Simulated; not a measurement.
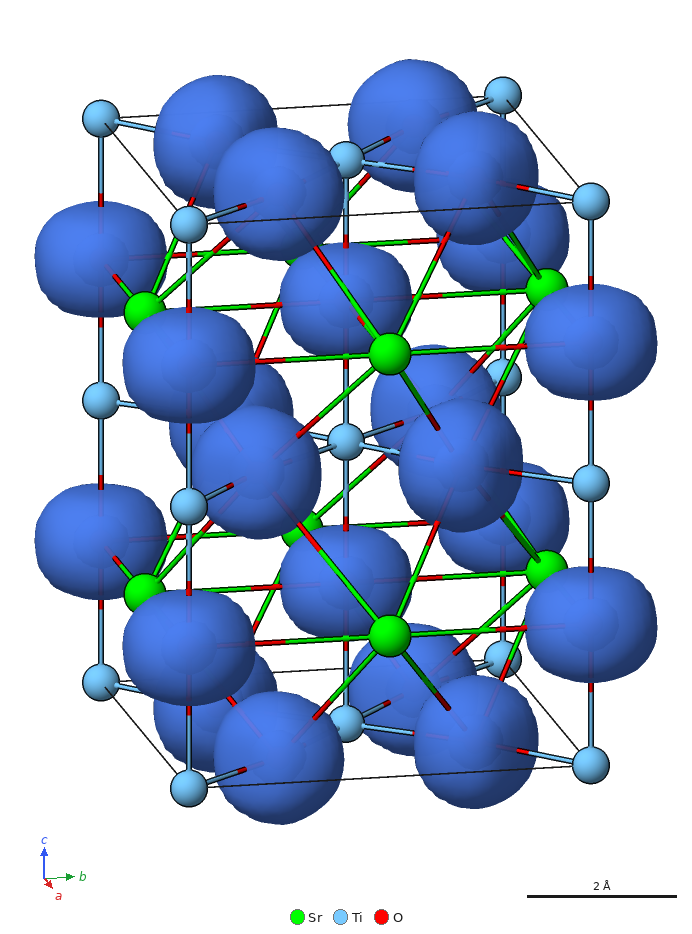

Figure 1: SrTiO3. Isosurface of the ELF at 0.7 (blue), seen slightly off an axis. Only the valence region is drawn (cores and ρ < 0.01 e/Å³ removed). Sticks mark near contacts.

Space group I4/mcm; computed without spin polarisation.

Level of theory: DFT PBE, scalar-relativistic, plane waves, PAW.

Input file:

```
crystal:
  lattice:
    - [-2.7555, 2.7555, 3.898]
    - [2.7555, -2.7555, 3.898]
    - [2.7555, 2.7555, -3.898]
  atoms:
    - { symbol: Sr, position: [0.75, 0.25, 0.5] }
    - { symbol: Sr, position: [0.25, 0.75, 0.5] }
    - { symbol: Ti, position: [0.0, 0.0, 0.0] }
    - { symbol: Ti, position: [0.5, 0.5, 0.0] }
    - { symbol: O, position: [0.25, 0.25, 0.0] }
    - { symbol: O, position: [0.75, 0.75, 0.0] }
    - { symbol: O, position: [0.7451, 0.2451, 0.9902] }
    - { symbol: O, position: [0.2451, 0.2549, 0.5] }
    - { symbol: O, position: [0.2549, 0.7549, 0.0098] }
    - { symbol: O, position: [0.7549, 0.7451, 0.5] }
basis:
  ecutwfc: 420
kpoints:
  mp_grid: { grid: [8, 8, 8] }
hamiltonian:
  xc: pbe
scf:
  occupations: { method: gaussian, width: 0.02 }
output:
  forces: true
  stress: true
  eigenvalues: true
  write_density: true
  write_potential: true
  elf: true
  volumetric_format: npy
relax:
  adjacent_minimum: "off"
  f_tol: 0.005
  max_steps: 80
  cell: { stress_tol: 0.05 }
```

Launched as:

```sh
dft run input.yaml --threads 4 --pin off --max-ram 10240MiB --backend cpu --events-out ev --progress --plain --runs-dir out
```

Below, planes, directions and counts refer to the conventional cell (a = 5.56 Å, b = 5.56 Å, c = 7.89 Å, α = 90.00°, β = 90.00°, γ = 90.00°).

The fields are those of the relaxed geometry.

Where are the electrons localised?

The ELF exceeds this value in twelve regions wrapped around O (the valence shell of each), counted in one cell of 20 atoms. Regions shared between cells count once. Profiles from the grid: Ti–O (1.97 Å): the ELF peaks at about 0.80 in the valence shell of O, 0.6 Å from its nucleus, and is about 0.20 at the midpoint: no localised pair shows between them. Sr–O (2.67 Å): the ELF is about 0.05 at the midpoint (a largely ionic contact).

A run of the PBE cell relaxation behind this (10 atoms in its input) needed 2.3 min of wall time on 4 threads of Arm Neoverse N1, with a peak memory of 0.67 GiB. The host was shared with other jobs. The program was a development build.
